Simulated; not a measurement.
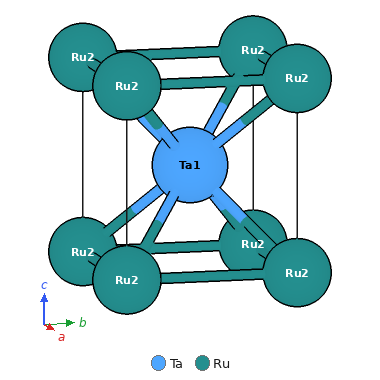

The system is TaRu (P4/mmm, No. 123; 2 atoms in the cell); the picture shows the reference structure. The energy is mapped over volume and a fixed ferromagnetic moment. First axis: volume per atom. Second axis: total spin moment of the cell, held fixed. Nothing is relaxed (shape and fractional coordinates fixed). Grid: 9 × 11 points. Points are written as (first, second). Energies are in meV/atom, from the lowest grid point. The moment is held fixed and parallel; antiferromagnetic orders weren't tried. All numbers below come from DFT PBEsol, scalar-relativistic, plane waves, PAW. Settings: cutoff 420 eV, k-mesh 16×16×14 in the order of the run's cell vectors, gaussian smearing 0.15 eV.

Its coordinates:

```xyz
2
Lattice="3.0235 0.0000 0.0000 0.0000 3.0235 0.0000 0.0000 0.0000 3.3872" Properties=species:S:1:pos:R:3 pbc="T T T"
Ta    1.5117    1.5117    1.6936
Ru    0.0000    0.0000    0.0000
```

Range: volume per atom from 12.70 to 18.27 Å³; total spin moment of the cell, held fixed from 0.00 to 1.50 μB.

Question: What landscape does the calculation give?

Answer: The lowest grid point is at (15.48 Å³, 0.00 μB). It lies on the edge of the map, which is a mirror line here (the non-magnetic state). The highest grid point, (12.70 Å³, 1.50 μB), lies 916 meV/atom above the lowest.

```csv
"second ↓, first →",12.70,13.39,14.09,14.79,15.48,16.18,16.88,17.57,18.27
1.50,916,605,405,292,248,258,311,397,510
1.35,846,538,342,232,191,204,260,350,466
1.20,785,481,287,180,142,158,216,308,427
1.05,736,434,243,138,102,120,181,275,395
0.90,698,398,209,106,72,92,154,250,372
0.75,668,370,182,81,49,70,134,231,355
0.60,646,348,162,62,31,53,118,217,341
0.45,629,333,147,48,17,41,106,206,331
0.30,617,321,136,38,8,32,98,198,323
0.15,609,315,130,32,2,26,93,193,319
0.00,607,312,128,30,0,24,91,191,317
```

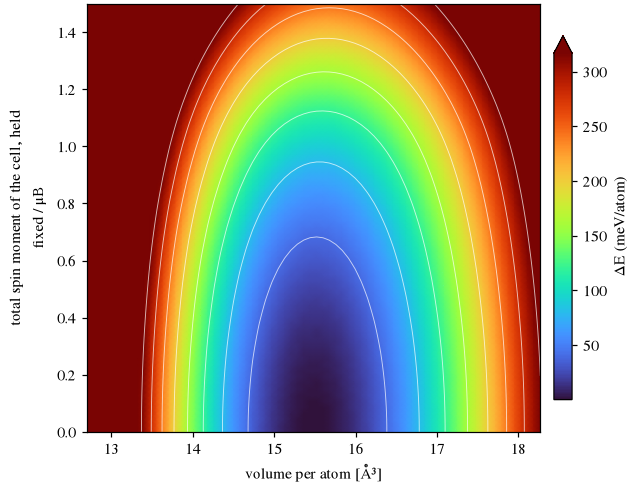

In the figure: a smooth colour map with a few white contour lines, one colour for all values above the top of the scale. Between grid points the surface is interpolated.

Time for the 99 points that were run: 20 min on 2 threads of Intel(R) Xeon(R) Platinum 8488C (Sapphire Rapids), with other jobs on the host.
